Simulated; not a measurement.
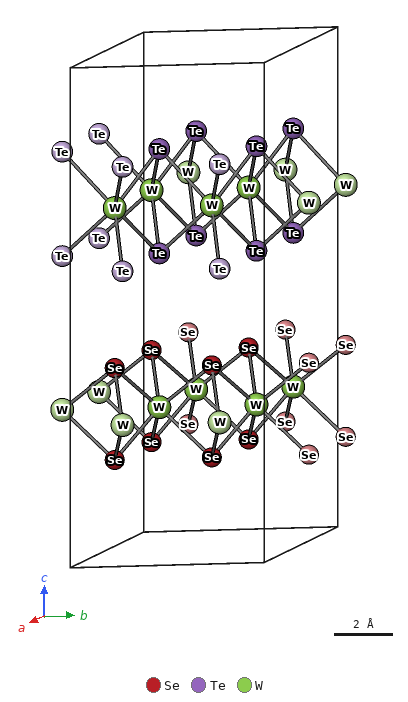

The structure as given in the input (ball-and-stick view of the 2 × 2 repeat of the cell, with the vacuum cut short, seen slightly off an axis; neighbours outside the cell are drawn fainter). Near neighbours in the crystal (not all of them lie inside the picture): Se has 3 W at 2.58 Å; Te has 3 W at 2.72 Å; W has 6 Se at 2.58 Å; W has 6 Te at 2.72 Å.

**Run report: WTeSe, single-point calculation (part 1 of 2)**

System: WTeSe (P3m1, 6 atoms in the cell).
Method: DFT PBEsol+U, non-collinear, scalar-relativistic, plane waves, PAW, Ueff = 5 eV on W atom 5 d; Ueff = 5 eV on W atom 6 d.

The structure derives from a Materials Project entry. The run did not end well. It belongs to a series of runs on one base structure; here: canted directions held.

### Input
```yaml
crystal:
  lattice:
    - [3.43710464, 0.0, 0.0]
    - [-1.71855232, 2.97661993, 0.0]
    - [0.0, 0.0, 24.47412973]
  atoms:
    - { symbol: Se, position: [0.6666666667, 0.3333333333, 0.083281] }
    - { symbol: Se, position: [0.6666666667, 0.3333333333, 0.217649] }
    - { symbol: Te, position: [0.3333333333, 0.6666666667, 0.527705] }
    - { symbol: Te, position: [0.3333333333, 0.6666666667, 0.375117] }
    - { symbol: W, position: [0.3333333333, 0.6666666667, 0.150433], spin: 2.0, spin_axis: [0.0, 0.0, 1.0] }
    - { symbol: W, position: [0.6666666667, 0.3333333333, 0.451419], spin: 2.0, spin_axis: [0.5, 0.0, 0.866025] }
basis:
  ecutwfc: 420
  ecutrho_ratio: 4
kpoints:
  mp_grid: { grid: [6, 6, 1] }
hamiltonian:
  xc: pbesol
  hubbard:
    sites:
      - { site: 4, l: d, u_eff: 5.0, starting_ns: [{ occupation_matrix: s4 }] }
      - { site: 5, l: d, u_eff: 5.0, starting_ns: [{ occupation_matrix: s5 }] }
    occupation_matrices:
      s4:
        spinor_matrix:
          - [[0.97, 0.0], [0.0, 0.0], [0.0, 0.0], [0.0, 0.0], [0.0, 0.0], [0.0, 0.0], [0.0, 0.0], [0.0, 0.0], [0.0, 0.0], [0.0, 0.0]]
          - [[0.0, 0.0], [0.02, 0.0], [0.0, 0.0], [0.0, 0.0], [0.0, 0.0], [0.0, 0.0], [0.0, 0.0], [0.0, 0.0], [0.0, 0.0], [0.0, 0.0]]
          - [[0.0, 0.0], [0.0, 0.0], [0.02, 0.0], [0.0, 0.0], [0.0, 0.0], [0.0, 0.0], [0.0, 0.0], [0.0, 0.0], [0.0, 0.0], [0.0, 0.0]]
          - [[0.0, 0.0], [0.0, 0.0], [0.0, 0.0], [0.02, 0.0], [0.0, 0.0], [0.0, 0.0], [0.0, 0.0], [0.0, 0.0], [0.0, 0.0], [0.0, 0.0]]
          - [[0.0, 0.0], [0.0, 0.0], [0.0, 0.0], [0.0, 0.0], [0.97, 0.0], [0.0, 0.0], [0.0, 0.0], [0.0, 0.0], [0.0, 0.0], [0.0, 0.0]]
          - [[0.0, 0.0], [0.0, 0.0], [0.0, 0.0], [0.0, 0.0], [0.0, 0.0], [0.02, 0.0], [0.0, 0.0], [0.0, 0.0], [0.0, 0.0], [0.0, 0.0]]
          - [[0.0, 0.0], [0.0, 0.0], [0.0, 0.0], [0.0, 0.0], [0.0, 0.0], [0.0, 0.0], [0.02, 0.0], [0.0, 0.0], [0.0, 0.0], [0.0, 0.0]]
          - [[0.0, 0.0], [0.0, 0.0], [0.0, 0.0], [0.0, 0.0], [0.0, 0.0], [0.0, 0.0], [0.0, 0.0], [0.02, 0.0], [0.0, 0.0], [0.0, 0.0]]
          - [[0.0, 0.0], [0.0, 0.0], [0.0, 0.0], [0.0, 0.0], [0.0, 0.0], [0.0, 0.0], [0.0, 0.0], [0.0, 0.0], [0.02, 0.0], [0.0, 0.0]]
          - [[0.0, 0.0], [0.0, 0.0], [0.0, 0.0], [0.0, 0.0], [0.0, 0.0], [0.0, 0.0], [0.0, 0.0], [0.0, 0.0], [0.0, 0.0], [0.02, 0.0]]
      s5:
        spinor_matrix:
          - [[0.90636, 0.0], [0.0, 0.0], [0.0, 0.0], [0.0, 0.0], [0.0, 0.0], [0.2375, 0.0], [0.0, 0.0], [0.0, 0.0], [0.0, 0.0], [0.0, 0.0]]
          - [[0.0, 0.0], [0.02004, 0.0], [0.0, 0.0], [0.0, 0.0], [0.0062, 0.0], [0.0, 0.0], [1.0e-05, 0.0], [0.0, 0.0], [0.0, 0.0], [0.00166, 0.0]]
          - [[0.0, 0.0], [0.0, 0.0], [0.02, 0.0], [0.0, 0.0], [0.0, 0.0], [0.0, 0.0], [0.0, 0.0], [0.0, 0.0], [0.0, 0.0], [0.0, 0.0]]
          - [[0.0, 0.0], [0.0, 0.0], [0.0, 0.0], [0.02, 0.0], [0.0, 0.0], [0.0, 0.0], [0.0, 0.0], [0.0, 0.0], [0.0, 0.0], [0.0, 0.0]]
          - [[0.0, 0.0], [0.0062, 0.0], [0.0, 0.0], [0.0, 0.0], [0.90632, 0.0], [0.0, 0.0], [0.00166, 0.0], [0.0, 0.0], [0.0, 0.0], [0.23749, 0.0]]
          - [[0.2375, 0.0], [0.0, 0.0], [0.0, 0.0], [0.0, 0.0], [0.0, 0.0], [0.08364, 0.0], [0.0, 0.0], [0.0, 0.0], [0.0, 0.0], [0.0, 0.0]]
          - [[0.0, 0.0], [1.0e-05, 0.0], [0.0, 0.0], [0.0, 0.0], [0.00166, 0.0], [0.0, 0.0], [0.02, 0.0], [0.0, 0.0], [0.0, 0.0], [0.00045, 0.0]]
          - [[0.0, 0.0], [0.0, 0.0], [0.0, 0.0], [0.0, 0.0], [0.0, 0.0], [0.0, 0.0], [0.0, 0.0], [0.02, 0.0], [0.0, 0.0], [0.0, 0.0]]
          - [[0.0, 0.0], [0.0, 0.0], [0.0, 0.0], [0.0, 0.0], [0.0, 0.0], [0.0, 0.0], [0.0, 0.0], [0.0, 0.0], [0.02, 0.0], [0.0, 0.0]]
          - [[0.0, 0.0], [0.00166, 0.0], [0.0, 0.0], [0.0, 0.0], [0.23749, 0.0], [0.0, 0.0], [0.00045, 0.0], [0.0, 0.0], [0.0, 0.0], [0.08363, 0.0]]
    ns_hold: { iters: 8 }
scf:
  occupations: { method: gaussian, width: 0.05 }
  lower_state_search: "off"
  max_iter: 150
output:
  forces: true
  stress: true
  eigenvalues: true
  populations: true
  hubbard: { sites: [{ site: 4, l: d }, { site: 5, l: d }] }
  write_density: true
  write_potential: true
  elf: true
  volumetric_format: npy
magnetization:
  noncollinear: true
  spin_orbit: false
  spin_locking: { lock_directions: true }
```

Hardware: 4 threads of Arm Neoverse V2, 24 GiB of memory available, shared host.

Command:
```bash
dft run input.yaml --threads 4 --pin off --max-ram 6144MiB --backend cpu --events-out ev --progress --plain --runs-dir out
```

### Log
```
Warning: output.stress: scf.convergence.dr2_threshold = 1e-7 eV (the SCF's general default) is looser than the 6e-10 eV advised for a printed stress (1e-10 eV for each atom of the cell: 6). What an SCF threshold leaves in a stress goes as its square root, and in the free energy as the threshold itself, and one threshold admits the most on a small cell: of the crystals measured, under no hybrid functional and no lock of the moments, on runs that ended without the residual-converged pass, on stresses that held no estimate of that error, the worst erred by over 100 MPa in a component at 1e-7 eV an atom and by under 5 at 1e-10. Set scf.convergence.dr2_threshold to 6e-10 eV or tighter. The threshold is an SCF's pass mark: one that does not reach it within its budget of iterations ends unconverged, or closes short of it on a stop that the run arms, and scf.convergence.dr2_threshold's page says what that costs each kind of run
Warning: output.stress: the lock of the moments that magnetization.spin_locking holds to the close lets an SCF meet its threshold on dr2 anywhere within the lock's freeze window, and the stress can move with the moments there: no threshold on dr2 bounds that. The window is the square root of the freeze energy over magnetization.spin_locking.lambda. Set magnetization.spin_locking.freeze_energy_tol to 1e-7 of magnetization.spin_locking.lambda or tighter (1e-7 eV at magnetization.spin_locking.lambda's default), and hold the SCF's own gates tight with it: the threshold on dr2 and, on a non-collinear run, whose gate on the magnetisation can be let go, scf.convergence.magnetization_residual_energy_tol, under 2e-7 eV over the cell's volume in cubic angstroms (a run under these bars is not thereby shown to hold its stress)
Se: projections on atomic orbitals take those of the free atom [Ar] 3d10 4s2 4p4, of charge +0.00 (hamiltonian.pseudopotentials.projection_atoms); the dataset's partial waves leave at most 2.3e-6 of an orbital's norm unspanned inside its sphere
Te: projections on atomic orbitals take those of the free atom [Kr] 4d10 5s2 5p4, of charge +0.00 (hamiltonian.pseudopotentials.projection_atoms); the dataset's partial waves leave at most 7.8e-6 of an orbital's norm unspanned inside its sphere
W: projections on atomic orbitals take those of the free atom [Kr 4d10 4f14] 5s2 5p6 5d4 6s2, of charge +0.00 (hamiltonian.pseudopotentials.projection_atoms); the dataset's partial waves leave at most 6.5e-5 of an orbital's norm unspanned inside its sphere
Engine: dft, aarch64-unknown-linux-gnu
Pseudopotentials: kind: paw
Pseudopotential: Se, paw, valence charge 16, recommended cutoff 420 eV (normal), Se.paw
Pseudopotential: Te, paw, valence charge 16, recommended cutoff 420 eV (normal), Te.paw
Pseudopotential: W, paw, valence charge 14, recommended cutoff 420 eV (normal), W.paw
Functional definition: PBEsol
  exchange = pbesol_x
  correlation = pbesol_c
Crystal: 6 atoms, lattice volume = 250.394 Å³
Basis set: ecut = 420 eV, 4869 PW (Γ), exchange–correlation on 48×48×360 points (8 copies of the dense FFT grid, shifted against one another)
Bands: 112, of which v1, the nominal top of the filled ones, is band 92 counted from 1 (91 counted from 0)
Symmetry: 1 space group operations
Magnetic group: BNS 1.1 (UNI 1), of the structure as read, at distance tolerance 6.3e-5 Å
k-points: 36
Non-local potential: Se, projectors of the file, l = 0: 2, l = 1: 2, l = 2: 3, l = 3: 1
Non-local potential: Te, projectors of the file, l = 0: 2, l = 1: 2, l = 2: 2, l = 3: 2
Non-local potential: W, projectors of the file, l = 0: 3, l = 1: 2, l = 2: 2, l = 3: 1
PAW form: soft (Blöchl's): semilocal exchange-correlation on the pseudo side does not see the compensation charge
PAW frozen core: Se, regenerated for the run's functional, and the local potential with it (the file was generated under x = pbe(κ = 0.804, μ = 0.2195149727645171), c = pbe(β = 0.06672455060314922))
PAW frozen core: Te, regenerated for the run's functional, and the local potential with it (the file was generated under x = pbe(κ = 0.804, μ = 0.2195149727645171), c = pbe(β = 0.06672455060314922))
PAW frozen core: W, regenerated for the run's functional, and the local potential with it (the file was generated under x = pbe(κ = 0.804, μ = 0.2195149727645171), c = pbe(β = 0.06672455060314922))
PAW one-centre angular grid: Se, 590 points (default); XC on 64 Gauss nodes
PAW one-centre angular grid: Te, 590 points (default); XC on 64 Gauss nodes
PAW one-centre angular grid: W, 590 points (default); XC on 64 Gauss nodes
Starting moments: Σ|m| = 4 μB on 2 of 6 sites
Initial wavefunctions: pseudopotential atomic-orbital guess
Functional: x = pbesol(κ = 0.804, μ = 0.12345679012345678), c = pbesol(β = 0.046)
```

The run behind this (6 atoms in its input) was stopped at its time limit after 2.6 min of wall time on 4 threads of Arm Neoverse V2. The machine was shared with other jobs. The program was a development build.
